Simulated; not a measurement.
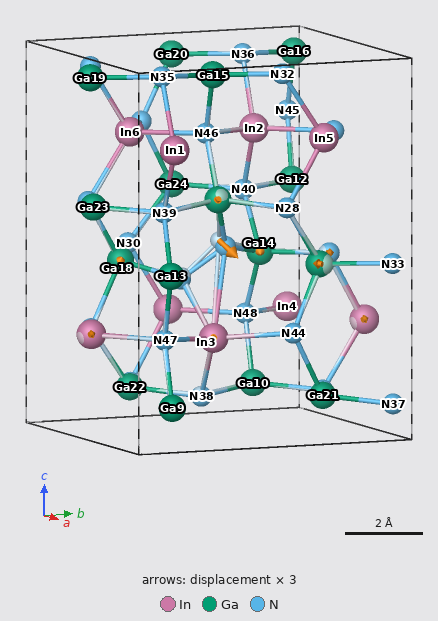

A relaxation of a defect cell of composition In8Ga16N25 (cell charge −1). The starting structure is drawn faded, the final one solid; orange arrows show the displacements, 3 times their true length.

Style: ball-and-stick. Shown: the cell of the calculation (origin shifted), slightly off an axis.

Case: N interstitial, charge -1, atoms relaxed at the host's cell.

All numbers below come from an electronic-structure code, DFT PBE, scalar-relativistic, plane waves, PAW. Settings: plane-wave cutoff 420 eV; k-point mesh 2 × 2 × 2; occupations gaussian; smearing width 0.01 eV; mesh shifted by (0.5, 0.5, 0.5); no spin polarisation; atoms relaxed in a fixed cell; force threshold 0.025 eV/Å; at most 45 steps.

Which element moves most?

Nitrogen: up to 0.26 Å, against 0.09 Å for gallium.

What happened in the run?

The energy falls by 0.374 eV per cell of the calculation in 6 accepted moves (7 points after the start). Largest force component: 1.9 eV/Å at the start, 0.01 eV/Å at the end. 1 step only repeated the SCF at the same geometry. The largest move is that of an N atom, 0.26 Å along [2 1 −1]. By element the largest moves are N 0.26 Å, Ga 0.09 Å, In 0.07 Å. The cell doesn't change. Near-neighbour distances that change, for instance: In–N 2.808 → 2.600 Å, N–N 1.346 → 1.450 Å, In–N 2.089 → 2.031 Å, Ga–N 1.879 → 1.824 Å. Bond angles that change, for instance: In–N–N 107.7° → 95.2°, N–Ga–N 97.2° → 106.2°, Ga–N–Ga 113.4° → 105.6°. Cost: 2.2 min on 4 threads of Intel(R) Xeon(R) 6975P-C (Granite Rapids), with other jobs on the host, peak memory 3.3 GiB.

Limits of the set-up: the periodic images lie only 7.9 Å apart, so the values are limited by the cell's size; the cell is charged, on a uniform background, and energies carry no finite-size correction.
